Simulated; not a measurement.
BaTiO₃

```xyz
10
Lattice="3.9604 3.9604 0.0000 0.0000 3.9604 3.9836 3.9604 0.0000 3.9836" Properties=species:S:1:pos:R:3 pbc="T T T"
Ba    0.0000    0.0000    0.0000
Ba    3.9604    3.9604    3.9836
Ti    1.9802    1.9802    2.0001
Ti    5.9406    5.9406    5.9837
O     1.9802    1.9802    3.9226
O     5.9406    5.9406    7.9062
O     1.9802    3.9604    2.0436
O     5.9406    3.9604    2.0436
O     3.9604    1.9802    2.0436
O     3.9604    5.9406    2.0436
```

Space group P4mm; not relaxed (largest force 0.8 eV/Å); computed pressure about 4 GPa in this cell; the program warned that no starting moments were given; spin-polarised, but the moments vanished.

Theory: DFT, PAW plane waves, r2SCAN.

Core electrons are frozen (PAW), and the valence fields are smoothed inside the atomic spheres.

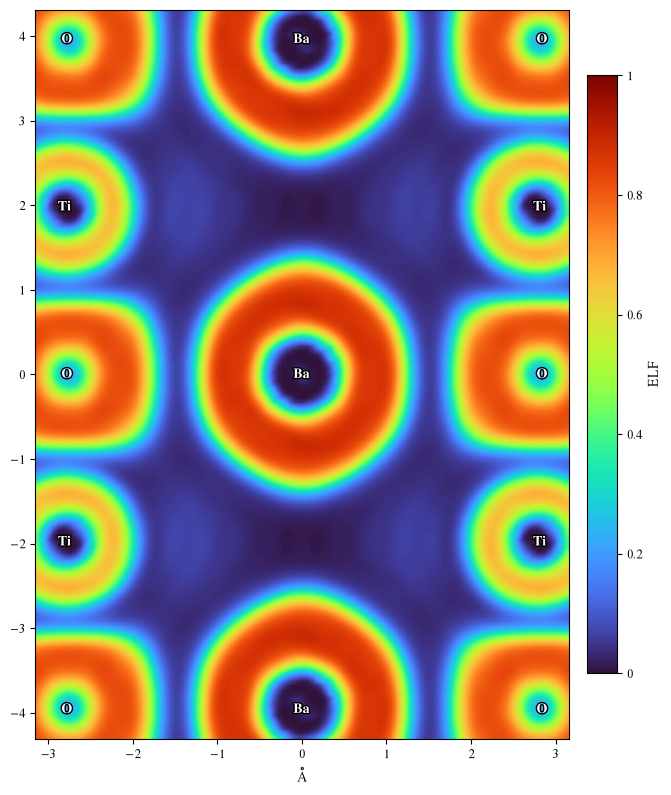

Figure 1. Electron localisation function on the (101̄) plane of the calculation cell.

**What do the fields say about this system?**

The section cuts through Ba, Ti and O sites. Ba–O (2.77 Å): the ELF is about 0.15 at the midpoint; an ionic contact with no shared pair. Ti–O (1.98 Å): the ELF peaks at about 0.80 in the valence shell of O, 0.6 Å from its nucleus, and is about 0.20 at the midpoint (no localised pair shows between them). Ba–O (2.85 Å): the ELF is about 0.10 at the midpoint: a largely ionic contact. The features right at Ba and Ti lie inside the PAW spheres, where the map follows smoothed inner orbitals and isn't to be read closely.

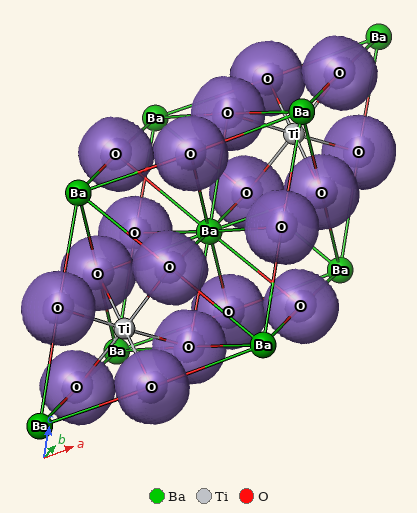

Figure 2. Isosurface of the ELF at 0.7 (purple), seen slightly off an axis. Core shells are left out. Sticks mark near contacts.

**Identify the bonds, lone pairs and shells in this picture.**

The surface consists of six regions wrapped around O (the valence shell of each), counted in one cell of 10 atoms. Any copies at cell faces, edges or corners count once.


Ti–O (1.92 Å): the ELF peaks at about 0.80 in the valence shell of O, 0.6 Å from its nucleus, and is about 0.20 at the midpoint (no localised pair shows between them).

**What Bader charges does the calculation give?**

Electrons move from Ba and Ti towards O. Bader charges: Ba +1.57, Ti +2.32 and O −1.30 e.

Run time: the run behind this (10 atoms in its input) took 53 s of wall time on 2 threads (processor not recorded). The program was a development build.
